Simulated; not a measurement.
The calculation's input:

```
crystal:
  lattice:
    - [3.2309318297, 0.0, 0.0]
    - [-1.6154659148, 2.7980690424, 0.0]
    - [0.0, 0.0, 5.2153681336]
  atoms:
    - { symbol: Zn, position: [0.3333333333, 0.6666666667, 0.0021563233] }
    - { symbol: Zn, position: [0.6666666667, 0.3333333333, 0.5009945697] }
    - { symbol: O, position: [0.3333333333, 0.6666666667, 0.3715127256] }
    - { symbol: O, position: [0.6666666667, 0.3333333333, 0.8895363814] }
basis:
  ecutwfc: 520.0
kpoints:
  mp_grid: { grid: [9, 9, 6] }
hamiltonian:
  xc: pbesol
  pseudopotentials: { kind: paw, paw: { folder: soft_1 } }
scf:
  occupations: { method: gaussian, width: 0.05 }
output:
  forces: true
  stress: true
  eigenvalues: true
  write_density: true
  write_potential: true
  elf: true
  volumetric_format: npy
```

Launched as:

```sh
dft run input.yaml --threads 1 --pin off --max-ram 2048MiB --backend cpu --events-out ev --progress --plain --runs-dir out
```

Below, planes, directions and counts refer to the conventional cell (a = 3.23 Å, b = 3.23 Å, c = 5.22 Å, α = 90.00°, β = 90.00°, γ = 120.00°).

Space group P3m1; not relaxed (largest force 0.8 eV/Å); PAW files of the earlier set (soft_1).

The calculation used DFT PBEsol, scalar-relativistic, plane waves, PAW.

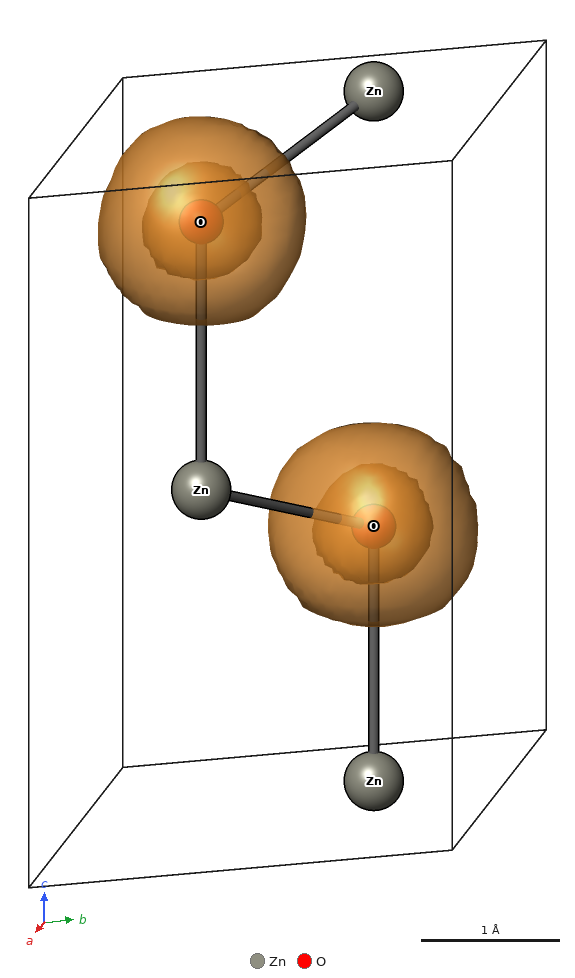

ZnO. Isosurface of the ELF at 0.75 (orange), seen at an oblique angle. Only the valence region is drawn (cores and ρ < 0.01 e/Å³ removed). Sticks mark near contacts.

Core electrons are frozen (PAW), and the valence fields are smoothed inside the atomic spheres.

### Where are the electrons localised?

The ELF exceeds this value in two regions wrapped around O (the valence shell of each), counted in one cell of 4 atoms. Any copies at cell faces, edges or corners count once. Along the contacts the grid gives the following. Zn–O (1.93 Å): the ELF peaks at about 0.85 in the valence shell of O, 0.6 Å from its nucleus, and is about 0.25 at the midpoint: no shared electron pair shows on this line. Zn–O (1.98 Å): the ELF peaks at about 0.85 in the valence shell of O, 0.6 Å from its nucleus, and is about 0.25 at the midpoint: no shared electron pair shows on this line.

### Does the calculation give a band gap?

It is gapped, with a Kohn–Sham gap of 0.68 eV on the k-point mesh (the band edges may lie off the mesh, which would make the gap smaller).

Run time: the PBEsol single point behind this (4 atoms in its input) took 6.2 s (wall time) on one thread of Intel Xeon 6975P-C (Granite Rapids), with a peak memory of 0.43 GiB. The host was shared, and the program was a development build.
